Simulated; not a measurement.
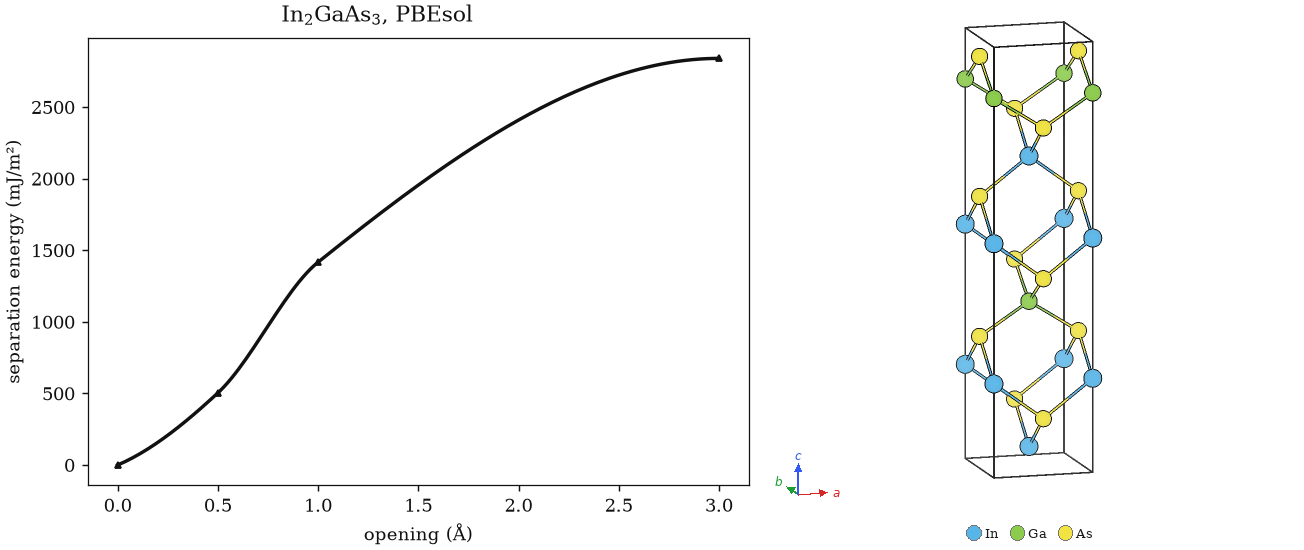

The picture above shows the separation energy against opening for In₂GaAs₃, space group I-4m2 (No. 119). The cell is drawn beside the plot.

Structure:
```xyz
12
Lattice="-4.1952 0.0000 0.0000 0.0000 -4.1952 0.0000 0.0000 0.0000 17.9171" Properties=species:S:1:pos:R:3 pbc="T T T"
In    0.0000    0.0000    3.9112
In   -2.0976   -2.0976   12.8698
In    0.0000    0.0000    9.7453
In   -2.0976   -2.0976    0.7867
Ga    0.0000   -4.1952   15.7868
Ga   -2.0976   -2.0976    6.8282
As    0.0000   -2.0976   11.3075
As   -2.0976    0.0000    2.3489
As   -2.0976    0.0000    8.1717
As   -4.1952   -2.0976   17.1302
As   -2.0976    0.0000   14.4433
As    0.0000   -2.0976    5.4848
```

Method: rigid opening of a crystal across a plane by lengthening cell vector c along the normal, one cut a cell, unrelaxed, by plane-wave density functional theory with PAW datasets, free energies less that of the undisturbed cell; scalar-relativistic. Level: PBEsol, no spin polarisation.

wave cutoff 420 eV; k mesh 11×11×3; occupations Gaussian; smearing width 0.15 eV; k shift (0, 0, 0) (mesh steps); start relaxed; height of the cut 0 (fraction of cell vector c).

From this curve and the settings, what does the calculation give for the traction at the same points?

The traction goes from 0.00 GPa at opening 0.0 Å to 1.48 GPa at 3.0 Å, not monotonically, with a high of 17.29 GPa at 1.0 Å.

```csv
opening (Å),traction (GPa)
0.0,0.00
0.5,17.17
1.0,17.29
3.0,1.48
```

Time and hardware: 4 of the runs behind this (PBEsol single point; inputs of 12 atoms) took 71 s to 3 min of wall time each, on 2 threads of Arm Neoverse V2. Launch command: `dft run input.yaml --threads 2 --pin off --max-ram 5120MiB --backend cpu --events-out ev --progress --plain --runs-dir out`. The hosts were shared, and the program was a development build.
